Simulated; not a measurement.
```cif
data_structure
_symmetry_space_group_name_H-M 'P 1'
_symmetry_Int_Tables_number 1
_cell_length_a 6.5020
_cell_length_b 6.5020
_cell_length_c 6.5020
_cell_angle_alpha 90.000
_cell_angle_beta 90.000
_cell_angle_gamma 90.000
_cell_volume 274.88
loop_
_atom_site_label
_atom_site_type_symbol
_atom_site_fract_x
_atom_site_fract_y
_atom_site_fract_z
_atom_site_occupancy
In1 In 0.25000 0.25000 0.25000 1
In2 In 0.75000 0.75000 0.25000 1
In3 In 0.75000 0.25000 0.75000 1
In4 In 0.25000 0.75000 0.75000 1
In5 In 0.75000 0.25000 0.25000 1
In6 In 0.25000 0.75000 0.25000 1
In7 In 0.25000 0.25000 0.75000 1
In8 In 0.75000 0.75000 0.75000 1
Au1 Au 0.00000 0.00000 0.00000 1
Au2 Au 0.50000 0.50000 0.00000 1
Au3 Au 0.50000 0.00000 0.50000 1
Au4 Au 0.00000 0.50000 0.50000 1
```

Space group Fm-3m; the calculation finds a residual pressure of about 6 GPa at this fixed cell. Spin-orbit coupling, left out here, splits and shifts the levels of such heavy elements, by tenths of an eV up to several eV.

These are results of DFT PBE, scalar-relativistic, plane waves, PAW, not measurements.

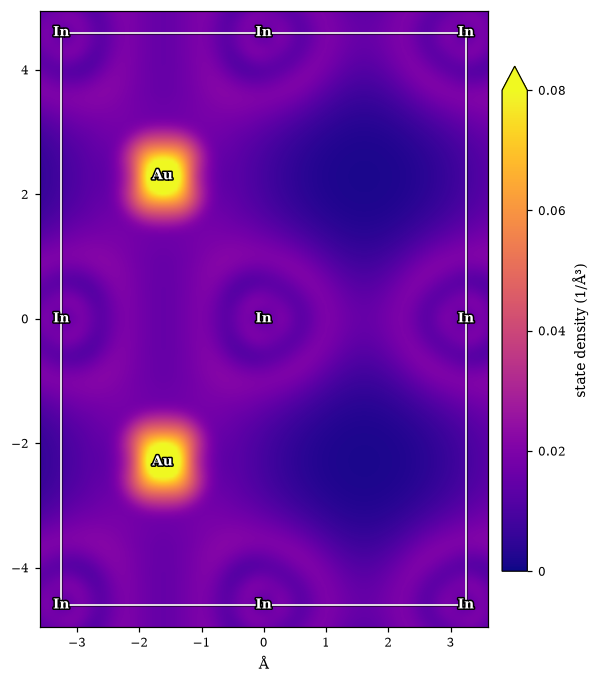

In₂Au. Density of the Kohn–Sham states from −0.25 to +0.25 eV about the Fermi level (the states at the Fermi level), scaled to one electron a cell: a map on the (011) plane of the conventional cell.

In a PAW calculation such maps are meaningful between the atoms, not at the nuclei.

Q: Which atoms and orbitals make up these states?

A: Projected on a minimal set of atomic orbitals (Löwdin), they are In 5p (60 %), In 5s (25 %) and Au 5d (10 %).
In space (atomic cells sized by Bader volumes) the density divides as In about 60 % and Au about 40 %. The two measures disagree here: the projection uses a minimal set of atomic orbitals, while the spatial cells share out diffuse density by volume.

The run took 12 s on 1 thread of Arm Neoverse N1 (shared host), peak memory 0.4 GiB.
